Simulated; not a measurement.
Consider this structure.

```
CELL_PARAMETERS angstrom
-5.01223 2.89381 3.29488
0.00000 -5.78762 3.29488
5.01223 2.89381 3.29488
ATOMIC_POSITIONS crystal
B 0.84824 0.09599 0.59320
B 0.09500 0.84930 0.59319
B 0.35454 0.60666 0.60274
B 0.59517 0.09511 0.84448
B 0.60564 0.35559 0.60277
B 0.87878 0.87955 0.87651
B 0.09379 0.59582 0.84416
B 0.36548 0.11820 0.11421
B 0.35617 0.35718 0.85373
B 0.59500 0.84833 0.09116
B 0.84697 0.59567 0.09085
B 0.11778 0.11883 0.36319
B 0.11696 0.36634 0.11404
B 0.35682 0.85836 0.35397
B 0.60556 0.60659 0.35159
B 0.85713 0.35764 0.35379
N 0.18899 0.43848 0.93654
N 0.43778 0.19028 0.93682
N 0.66640 0.92300 0.91909
N 0.93972 0.43875 0.18638
N 0.92148 0.66681 0.91860
N 0.22059 0.22167 0.21754
N 0.43810 0.94112 0.18672
N 0.68870 0.43935 0.43541
N 0.68181 0.68284 0.17864
N 0.94069 0.19123 0.43590
N 0.19027 0.94179 0.43594
N 0.43811 0.43915 0.68559
N 0.43841 0.68983 0.43550
N 0.68216 0.18295 0.67930
N 0.92357 0.92460 0.66532
N 0.18186 0.68315 0.67926
H 0.00000 0.00000 0.00000
```

**Characterise the structure given above.**

The solid is B16HN16. Its symmetry is the lowest possible, P1. Counting shared atoms by their share gives 16 B, 1 H, 16 N, or 33 atoms. N is linked to three B in a distorted trigonal planar arrangement at 1.42 to 1.54 Å. Each H atom is coordinated by one B at 1.20 Å. The contacts within bonding distance build B16HN16 layers parallel to (111).

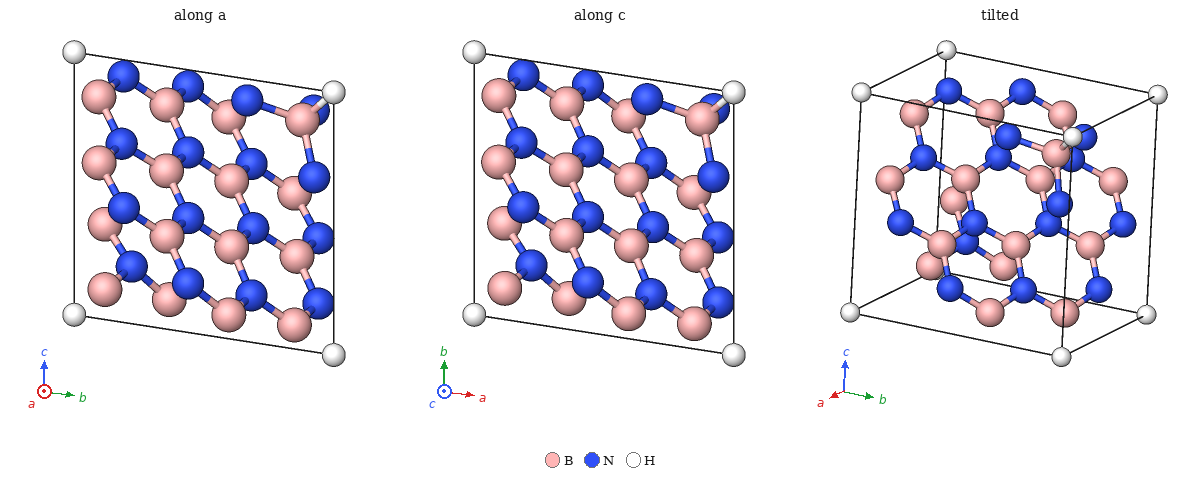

Shown here is a ball-and-stick view of the crystal, taken along the a axis, along the c axis and slightly off an axis. Thin lines show the simulation cell, with boundary atoms drawn in all their periodic places.

Starting structure: a structure listed in the Materials Project, repeated into a supercell with a point defect put in. Later steps of the study changed the cell or its atoms. The program was used for an electronic-structure calculation on it.

Run time: a run of the PBE+D3(BJ) path search behind this (33 atoms in its input) took 5.4 min of wall time on 4 threads of Arm Neoverse V2, with a peak memory of 1.4 GiB. Command: `dft run input.yaml --threads 4 --pin off --max-ram 10240MiB --backend cpu --events-out ev --progress --plain --runs-dir out`. The host was shared, so the time is rough. The program was a development build.
